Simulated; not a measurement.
# Single-point calculation of CuGe$_{47}$ (part 2 of 2)

The same run, continued: CuGe$_{47}$ (defect cell, 48 atoms in the cell); DFT PBE, scalar-relativistic, plane waves, PAW, spin-polarised; cutoff 420 eV, 2×2×2 k-mesh, Gaussian smearing of 0.05 eV, collinear spins. The structure derives from a Materials Project entry.

Output, continued:
```
  k-point 1 ↑: bands = ["-104.7253", "-62.1253", "-62.1143", "-62.0299", "-16.5006", "-16.4969", "-16.4943", "-16.4893", "-16.4862", "-16.4854", ... 197 levels left out ..., "-16.1168", "-16.1150", "-16.1110", "-16.1106", "-16.1090", "-16.1082", "-16.1078", "-16.1052", "-16.1013", "-16.1011", "-16.0990", "-16.0971", "-16.0925", "-16.0876", "-16.0831", "-16.0813", "-16.0796", "-16.0753", "-16.0730", "-16.0686", "-16.0532", "-16.0473", "-15.9872", "-15.9803", "-15.9772", "-15.9590", "-15.9463", "-15.8525", "-15.8523",
      "-15.8243", "-15.8160", "-15.8093", "-4.0742", "-3.9631", "-2.9116", "-2.8923", "-2.8793", "-2.7858", "-2.4239", "-2.3973", "-2.1622", "-2.1557", "-2.1511", "-2.1402", "-2.1137", "-2.1011", "-2.0832", "-2.0660", "-2.0507", "-2.0072", "-1.9617", "-1.3850", "-0.8386", "-0.6537", "-0.3676", "-0.2916", "-0.2570", "-0.0562", "0.1157", "0.3831", "0.8513", "0.9873", "1.3111", "1.3149", "1.3172", "1.3558", "1.3578", "1.4061", "1.4366",
      "1.5690", "1.5735", "1.9653", "2.2054", "2.4277", "2.6774", "2.6999", "2.7244", "3.8563", "3.8780", "4.0333", "4.0836", "4.1152", "4.2612", "4.3173", "4.6416", "4.7226", "4.7710", "4.8188", "4.8805", "4.9838", "5.0076", "5.4508", "5.4673", "5.5374", "5.6063", "5.6137", "5.6219", "5.6461", "5.6628", "5.6629", "5.6807", "5.6998", "5.7230", "5.7449", "5.7672", "5.7918", "5.8425", "5.8507", "5.9002",
      "5.9936", "5.9970", "6.0559", "6.0652", "6.0823", "6.1021", "6.1389", "6.1687", "6.1916", "6.2071", "6.3771", "6.3922", "6.4630", "6.6450", "6.6954", "6.7558", "6.7807", "6.7825", "7.0752", "7.5568", "7.8978", "8.1048", "8.2970", "8.5815", "9.5720", "9.5934", "9.5956", "9.6337", "9.6472", "9.7201", "9.7368", "9.7503", "9.8252", "9.8304", "9.8498", "9.9093", "9.9332", "10.0178", "10.1226", "10.3978",
      "10.4459", "10.4927", "10.6397", "10.6593", "10.7178", "10.7624", "10.8662", "10.9969", "11.1628", "11.1708", "11.2097", "11.2548", "11.2700", "11.3673", "11.3800", "11.4392", "11.5153", "11.6498", "11.7027", "11.8891", "11.9146", "11.9479", "11.9828", "12.0288", "12.0693", "12.1130", "12.1930", "12.3440", "12.4126", "12.5224", "12.5443", "12.7901", "12.9872", "13.0669", "13.3954", "13.5055", "13.5710", "13.6140", "13.6324", "13.6388",
      "13.6799", "13.7632", "13.8111", "13.9048", "13.9335", "13.9700", "13.9990", "14.0000", "14.0158", "14.0441", "14.0455"]
  k-point 2 ↑: bands = ["-104.7253", "-62.1253", "-62.1143", "-62.0299", "-16.4956", "-16.4955", "-16.4921", "-16.4920", "-16.4889", "-16.4887", ... 197 levels left out ..., "-16.1169", "-16.1145", "-16.1116", "-16.1100", "-16.1080", "-16.1069", "-16.1041", "-16.1030", "-16.1017", "-16.0998", "-16.0990", "-16.0964", "-16.0946", "-16.0932", "-16.0833", "-16.0806", "-16.0765", "-16.0741", "-16.0724", "-16.0691", "-16.0532", "-16.0476", "-15.9872", "-15.9803", "-15.9772", "-15.9590", "-15.9463", "-15.8525", "-15.8523",
      "-15.8243", "-15.8160", "-15.8093", "-3.8708", "-3.8110", "-3.4242", "-3.3595", "-2.6473", "-2.6406", "-2.6251", "-2.5828", "-2.5300", "-2.4535", "-2.2371", "-2.1805", "-2.0921", "-2.0229", "-1.9284", "-1.7203", "-1.3650", "-1.3433", "-1.3284", "-1.2143", "-1.0432", "-1.0215", "-0.9760", "-0.5235", "0.1748", "0.2006", "0.3137", "0.3762", "0.5362", "0.5607", "0.5970", "0.9094", "1.2171", "1.3114", "1.4534", "1.5611", "1.7286",
      "1.7590", "1.7834", "1.9873", "2.1769", "2.1923", "2.2001", "3.1857", "3.8000", "4.1521", "4.1844", "4.2100", "4.2744", "4.2977", "4.3602", "4.3680", "4.4738", "4.5108", "4.5418", "4.6089", "4.7346", "4.8032", "4.8752", "4.8972", "4.9907", "5.0397", "5.1015", "5.2939", "5.3053", "5.4165", "5.4267", "5.4466", "5.4547", "5.4956", "5.5310", "5.5779", "5.6409", "5.6975", "5.7353", "5.8167", "5.9141",
      "6.1743", "6.2267", "6.2496", "6.3480", "6.4418", "6.4552", "6.4839", "6.5094", "6.5877", "6.6219", "6.6503", "6.6874", "6.7234", "6.7772", "6.8805", "7.0629", "7.1849", "7.2562", "7.3595", "7.4142", "7.7390", "7.8115", "8.0366", "8.2708", "9.1450", "9.1693", "9.3280", "9.3400", "9.3441", "9.4041", "10.0006", "10.0073", "10.0818", "10.1153", "10.1431", "10.1603", "10.1801", "10.2420", "10.2568", "10.3062",
      "10.3259", "10.3709", "10.4548", "10.7441", "10.8625", "11.0573", "11.1896", "11.2071", "11.2679", "11.3009", "11.3623", "11.3714", "11.4039", "11.4355", "11.5186", "11.5554", "11.5782", "11.7107", "11.9093", "11.9537", "11.9668", "12.0269", "12.0483", "12.0630", "12.0936", "12.2760", "12.2899", "12.3294", "12.4044", "12.4595", "12.4812", "12.5147", "12.5414", "12.6391", "12.7543", "12.7744", "12.8648", "12.8945", "12.9504", "12.9809",
      "13.0176", "13.1386", "13.2167", "13.2574", "13.3133", "13.4736", "13.6670", "13.7411", "13.7660", "13.8757", "13.9270"]
  k-point 7 ↓: bands = ["-104.7253", "-62.1253", "-62.1143", "-62.0299", "-16.4989", "-16.4972", "-16.4941", "-16.4915", "-16.4909", "-16.4855", ... 197 levels left out ..., "-16.1184", "-16.1171", "-16.1126", "-16.1106", "-16.1097", "-16.1075", "-16.1052", "-16.1026", "-16.1008", "-16.0993", "-16.0975", "-16.0964", "-16.0944", "-16.0899", "-16.0829", "-16.0809", "-16.0785", "-16.0740", "-16.0727", "-16.0684", "-16.0531", "-16.0474", "-15.9871", "-15.9803", "-15.9771", "-15.9590", "-15.9463", "-15.8525", "-15.8523",
      "-15.8243", "-15.8160", "-15.8093", "-3.5506", "-3.5231", "-3.4375", "-3.4112", "-3.3793", "-3.2132", "-2.6965", "-2.6706", "-2.6677", "-2.5666", "-2.3094", "-2.1548", "-1.6771", "-1.6201", "-1.3563", "-1.3225", "-1.3030", "-1.2161", "-1.1978", "-1.1847", "-1.1635", "-0.8507", "-0.6610", "-0.4718", "-0.1316", "0.0017", "0.3348", "0.3507", "0.3594", "0.4473", "0.5506", "0.5650", "0.5916", "0.6546", "0.6735", "1.3464", "1.7673",
      "1.9318", "2.3507", "2.3868", "2.3886", "2.9363", "3.6263", "3.7852", "3.8847", "3.8987", "3.9291", "3.9460", "3.9606", "4.0827", "4.0835", "4.1046", "4.2062", "4.2122", "4.2238", "4.3008", "4.3046", "4.8498", "4.9174", "4.9533", "5.0269", "5.0651", "5.1301", "5.2709", "5.3018", "5.3215", "5.3368", "5.5076", "5.5439", "5.7283", "5.7454", "5.8004", "5.8659", "5.8886", "5.8980", "5.9421", "5.9779",
      "6.0147", "6.0338", "6.0594", "6.1284", "6.2171", "6.2652", "6.4687", "6.5433", "6.5538", "6.7418", "6.9419", "6.9653", "6.9804", "7.0025", "7.0434", "7.0498", "7.0845", "7.3354", "7.3397", "7.6578", "7.6682", "7.8114", "8.1696", "8.2775", "9.0545", "9.0655", "9.0784", "9.0929", "9.2071", "9.4065", "9.7243", "9.7920", "9.8085", "9.8960", "10.1733", "10.2593", "10.6411", "10.6578", "10.6627", "10.7214",
      "10.7395", "10.7474", "10.8225", "10.8235", "10.8426", "10.8584", "10.9058", "10.9356", "11.0143", "11.2778", "11.3067", "11.3602", "11.3858", "11.5926", "11.7131", "11.7511", "11.7924", "11.8311", "11.8384", "11.8735", "11.8855", "11.9253", "11.9317", "11.9821", "12.0242", "12.1111", "12.1134", "12.2567", "12.3037", "12.4426", "12.6269", "12.6301", "12.7338", "12.7982", "12.8222", "12.8719", "12.8937", "12.9519", "13.0174", "13.0362",
      "13.0909", "13.1495", "13.1564", "13.3434", "13.3778", "13.4298", "13.5091", "13.5910", "14.0228", "14.0438", "14.0578"]
--- Löwdin populations: 48 sites ---
  site symbol       q [e]    m [muB]
     0     Cu     18.3566     0.0000
     1     Ge     13.9732    -0.0000
     2     Ge     13.9689     0.0000
     3     Ge     13.9728     0.0000
     4     Ge     13.9794     0.0000
     5     Ge     13.9709    -0.0000
     6     Ge     13.9749     0.0000
     7     Ge     13.9747     0.0000
     8     Ge     13.9793     0.0000
     9     Ge     13.9709    -0.0000
    10     Ge     13.9726     0.0000
    11     Ge     13.9687     0.0000
    12     Ge     13.9723     0.0000
    13     Ge     13.9744     0.0000
    14     Ge     13.9751     0.0000
    15     Ge     13.9663     0.0000
    16     Ge     13.9757     0.0000
    17     Ge     13.9774    -0.0000
    18     Ge     13.9755    -0.0000
    19     Ge     13.9755    -0.0000
    20     Ge     13.9757    -0.0000
    21     Ge     13.9773    -0.0000
    22     Ge     13.9667     0.0000
    23     Ge     13.9747     0.0000
    24     Ge     13.9680     0.0000
    25     Ge     14.2334     0.0000
    26     Ge     13.9736     0.0000
    27     Ge     13.9732    -0.0000
    28     Ge     13.9745     0.0000
    29     Ge     13.9758    -0.0000
    30     Ge     13.9769    -0.0000
    31     Ge     13.9769    -0.0000
    32     Ge     13.9744     0.0000
    33     Ge     13.9758    -0.0000
    34     Ge     13.9733    -0.0000
    35     Ge     13.9733     0.0000
    36     Ge     14.1855     0.0000
    37     Ge     13.9766    -0.0000
    38     Ge     13.9747     0.0000
    39     Ge     14.1306    -0.0000
    40     Ge     13.9750     0.0000
    41     Ge     13.9753     0.0000
    42     Ge     13.9720    -0.0000
    43     Ge     13.9720    -0.0000
    44     Ge     13.9751     0.0000
    45     Ge     13.9752     0.0000
    46     Ge     14.1342    -0.0000
    47     Ge     13.9748     0.0000
  spilling = 0.001596 (of n_electrons = 677.000000)
--- Bader charges: 48 sites ---
  site symbol  charge [e]  shift [e]    m [muB]
     0     Cu     -0.1221     0.0032     0.0000
     1     Ge     -0.0008     0.0001     0.0000
     2     Ge     -0.0021     0.0001     0.0000
     3     Ge     -0.0037     0.0001     0.0000
     4     Ge     -0.0037     0.0001     0.0000
     5     Ge      0.0014     0.0001     0.0000
     6     Ge      0.0005     0.0000     0.0000
     7     Ge      0.0006     0.0000     0.0000
     8     Ge     -0.0037     0.0001     0.0000
     9     Ge      0.0014     0.0001     0.0000
    10     Ge     -0.0039     0.0001     0.0000
    11     Ge     -0.0014     0.0001     0.0000
    12     Ge     -0.0079     0.0001     0.0000
    13     Ge     -0.0100     0.0000     0.0000
    14     Ge     -0.0104     0.0000     0.0000
    15     Ge     -0.0033     0.0001     0.0000
    16     Ge      0.0009     0.0000     0.0000
    17     Ge     -0.0013     0.0000     0.0000
    18     Ge      0.0007     0.0000     0.0000
    19     Ge      0.0008     0.0000     0.0000
    20     Ge      0.0009     0.0000     0.0000
    21     Ge     -0.0012     0.0000     0.0000
    22     Ge     -0.0035     0.0001     0.0000
    23     Ge     -0.0098     0.0000     0.0000
    24     Ge      0.0030     0.0001     0.0000
    25     Ge      0.0158     0.0000     0.0000
    26     Ge     -0.0007     0.0000     0.0000
    27     Ge     -0.0008     0.0000     0.0000
    28     Ge     -0.0023     0.0000     0.0000
    29     Ge      0.0005     0.0000     0.0000
    30     Ge      0.0008     0.0000     0.0000
    31     Ge      0.0008     0.0000     0.0000
    32     Ge     -0.0022     0.0000     0.0000
    33     Ge      0.0005     0.0000     0.0000
    34     Ge     -0.0011     0.0000     0.0000
    35     Ge     -0.0003     0.0000     0.0000
    36     Ge      0.0383     0.0003     0.0001
    37     Ge     -0.0031     0.0000     0.0000
    38     Ge      0.0049     0.0000     0.0000
    39     Ge      0.0619     0.0005     0.0000
    40     Ge      0.0014     0.0000     0.0000
    41     Ge     -0.0036     0.0000     0.0000
    42     Ge      0.0033     0.0000     0.0000
    43     Ge      0.0033     0.0000     0.0000
    44     Ge      0.0014     0.0000     0.0000
    45     Ge     -0.0033     0.0000     0.0000
    46     Ge      0.0587     0.0005     0.0000
    47     Ge      0.0047     0.0000     0.0000
  estimated error of the sums over rays = 4.7e-4 e
```

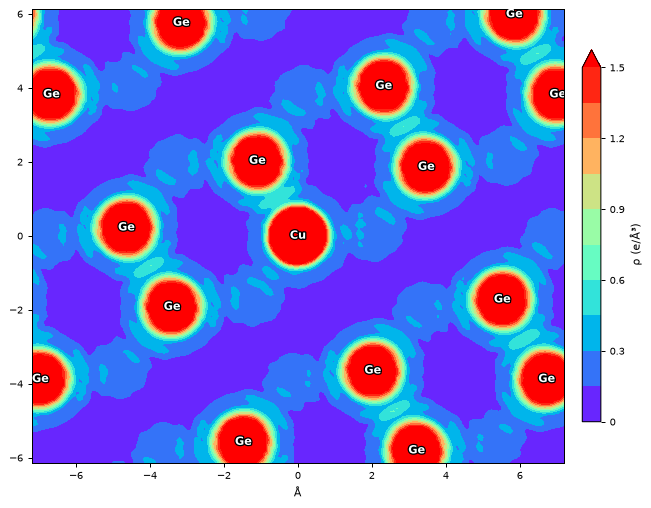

**Figure 1.** Valence charge density (pseudo) on the (11̄0) plane of the calculation cell. Cu–Ge (2.31 Å): the density is about 0.53 e/Å³ at the midpoint. Ge–Ge (2.46 Å): ρ at the midpoint is about 0.62 e/Å³, with its minimum of 0.4 e/Å³ about 1.4 Å from Ge. Away from the nuclei the density in this plane falls to 0.007 e/Å³ at its lowest. In a PAW calculation such maps are meaningful between the atoms, not at the nuclei.

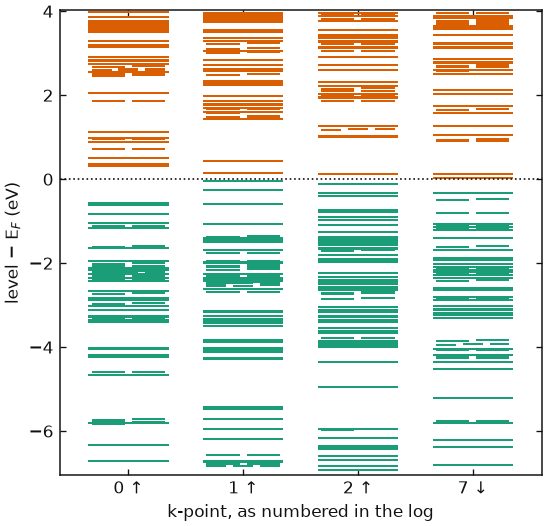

**Figure 2.** Kohn–Sham levels near the Fermi level (dotted) at the few k-points that the log prints; levels within 0.02 eV of each other stand side by side. The system is metallic on the full mesh.

This output came from the following input.

Input file:
```yaml
crystal:
  lattice:
    - [-5.996379, 3.462011, 6.599378]
    - [5.996379, -3.462011, 6.599378]
    - [5.996379, 10.386033, -6.599378]
  atoms:
    - { symbol: Cu, position: [0.7000686606, 0.3672989397, -0.0008263168], spin: 0.2 }
    - { symbol: Ge, position: [0.1983123073, 0.8650901776, -0.00023941] }
    - { symbol: Ge, position: [0.0270334559, 0.1970457131, 0.1628313933] }
    - { symbol: Ge, position: [0.5334373691, 0.6951234711, 0.1663361698] }
    - { symbol: Ge, position: [0.3656683339, 0.0314687603, 0.3341437798] }
    - { symbol: Ge, position: [0.8602059961, 0.5289312368, 0.3270005898] }
    - { symbol: Ge, position: [0.6978002434, 0.864830079, 0.4999514789] }
    - { symbol: Ge, position: [0.1979263564, 0.3648068231, 0.5000824391] }
    - { symbol: Ge, position: [0.0309943165, 0.6973943194, 0.6653484065] }
    - { symbol: Ge, position: [0.5327896835, 0.2020347112, 0.6727156284] }
    - { symbol: Ge, position: [0.3665332803, 0.5292748128, 0.8333524334] }
    - { symbol: Ge, position: [0.8637580278, 0.0347317861, 0.8374035381] }
    - { symbol: Ge, position: [0.1135069849, 0.4537661347, -0.0001340713] }
    - { symbol: Ge, position: [0.6170477242, 0.9479594423, -5.15324e-05] }
    - { symbol: Ge, position: [0.4468681757, 0.2829645698, 0.1669284688] }
    - { symbol: Ge, position: [0.9490696955, 0.7793511229, 0.1623301997] }
    - { symbol: Ge, position: [0.7819219955, 0.1138938142, 0.3323319051] }
    - { symbol: Ge, position: [0.2801327881, 0.6133634774, 0.3325040143] }
    - { symbol: Ge, position: [0.1144328306, 0.9472451722, 0.4994164968] }
    - { symbol: Ge, position: [0.6147303747, 0.4475873091, 0.5002348984] }
    - { symbol: Ge, position: [0.4494497415, 0.7815818417, 0.6674393139] }
    - { symbol: Ge, position: [0.9474478033, 0.2808219622, 0.6673072809] }
    - { symbol: Ge, position: [0.7867942471, 0.6169459959, 0.8374386328] }
    - { symbol: Ge, position: [0.2795047695, 0.1158774876, 0.8327510684] }
    - { symbol: Ge, position: [0.385662072, 0.05130833, -0.0001632004] }
    - { symbol: Ge, position: [0.8765623945, 0.541401766, -8.98735e-05], spin: 0.2 }
    - { symbol: Ge, position: [0.7193774303, 0.8831883166, 0.1659033529] }
    - { symbol: Ge, position: [0.2157151576, 0.3845949155, 0.1644110159] }
    - { symbol: Ge, position: [0.0500201632, 0.7178942635, 0.3309221788] }
    - { symbol: Ge, position: [0.5519867787, 0.2174980671, 0.3329404424] }
    - { symbol: Ge, position: [0.3850390809, 0.5518324792, 0.5000411206] }
    - { symbol: Ge, position: [0.8849926137, 0.0517242863, 0.4998220651] }
    - { symbol: Ge, position: [0.7188831594, 0.3869109886, 0.668816124] }
    - { symbol: Ge, position: [0.2188504178, 0.8844806601, 0.6667395538] }
    - { symbol: Ge, position: [0.05094826, 0.2200204734, 0.8353576064] }
    - { symbol: Ge, position: [0.5535327344, 0.7173060989, 0.8338498469] }
    - { symbol: Ge, position: [0.7919470864, 0.1467795203, 0.0004261845], spin: 0.2 }
    - { symbol: Ge, position: [0.3042233078, 0.6366837447, -1.93797e-05] }
    - { symbol: Ge, position: [0.1351634344, 0.9705520219, 0.1668065514] }
    - { symbol: Ge, position: [0.6308988374, 0.4584670717, 0.1543776654], spin: 0.2 }
    - { symbol: Ge, position: [0.4679865614, 0.8001480589, 0.3328736194] }
    - { symbol: Ge, position: [0.968191848, 0.3017815844, 0.3317122993] }
    - { symbol: Ge, position: [0.8001853251, 0.6334315021, 0.4972997956] }
    - { symbol: Ge, position: [0.302813028, 0.1358350927, 0.5021507691] }
    - { symbol: Ge, position: [0.134641259, 0.4674992036, 0.666872238] }
    - { symbol: Ge, position: [0.6362717275, 0.9703470079, 0.6683204806] }
    - { symbol: Ge, position: [0.4751849405, 0.3044088125, 0.844895073], spin: 0.2 }
    - { symbol: Ge, position: [0.9679681869, 0.8039202201, 0.8327737685] }
magnetization:
  spin_polarized: true
basis:
  ecutwfc: 420
  fft_grid_basis: typed
kpoints:
  mp_grid: { grid: [2, 2, 2] }
hamiltonian:
  xc: pbe
  pseudopotentials: { kind: paw }
scf:
  occupations: { method: gaussian, width: 0.05 }
output:
  forces: true
  stress: false
  eigenvalues: true
  bader: true
  write_density: true
  volumetric_format: npy
  populations: true
```

Command:
```bash
dft run input.yaml --threads 8 --pin off --max-ram 16384MiB --backend cpu --events-out ev --progress --plain --runs-dir out
```

Key numbers:

- outcome: converged
- electrons treated: 677
- free energy: −208486.9427 eV
- Fermi energy: 8.147 eV
- gap on the k-point mesh: none (metallic)
- net moment of the cell: 0.00 μB
- integrated absolute moment: 0.00 μB
- largest force (length of the vector): 0.032 eV/Å
- hardware: 8 threads of Arm Neoverse V2, 24 GiB of memory available, shared host
- wall time: 5 min (CPU time 39 min)
- peak memory: 12 GiB

Notes:

Notes on the run: starting moments were lost or changed.
